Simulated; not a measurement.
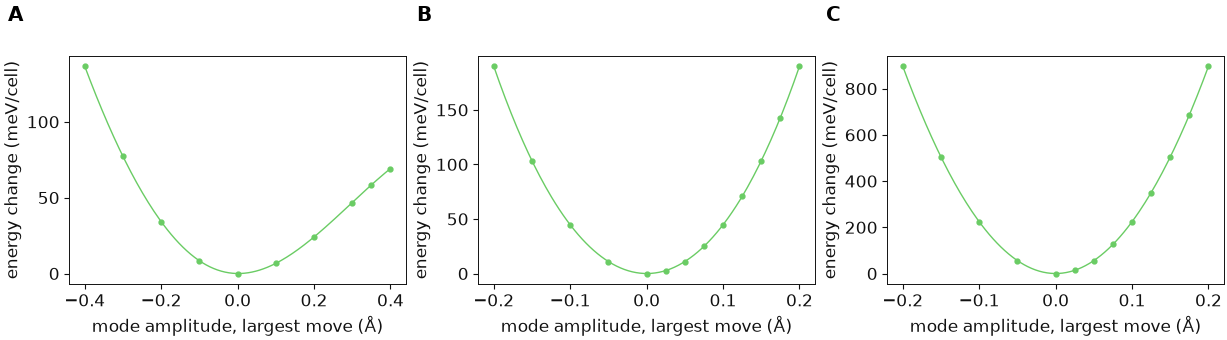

Each panel shows the energy change against mode amplitude for one of these solids: C, P6_3/mmc (No. 194), 5.7 Å³/atom; HgTe, Cmcm (No. 63), 30.3 Å³/atom; Si, P6_3/mmc (No. 194), 20.4 Å³/atom.

Computed with an electronic-structure code: a normal mode of the cell frozen into a crystal at growing amplitude, by plane-wave density functional theory with PAW datasets, free energies less that of the undisturbed cell, pressure positive in compression; scalar-relativistic. Level: PBE, no spin polarisation.

### Match the panels to the solids.

A is HgTe (energy change from 0.0 meV/cell to 136.6 meV/cell); B is Si (energy change from 0.0 meV/cell to 190.0 meV/cell); C is C (energy change from 0.0 meV/cell to 897.1 meV/cell).

Timing: 28 of the runs behind this (PBE single point; inputs of 4 to 8 atoms) needed 5 to 63 s of wall time each (median 25 s), on 1 to 2 threads of various AMD EPYC and Intel Xeon processors. The hosts were shared, and the program was a development build.
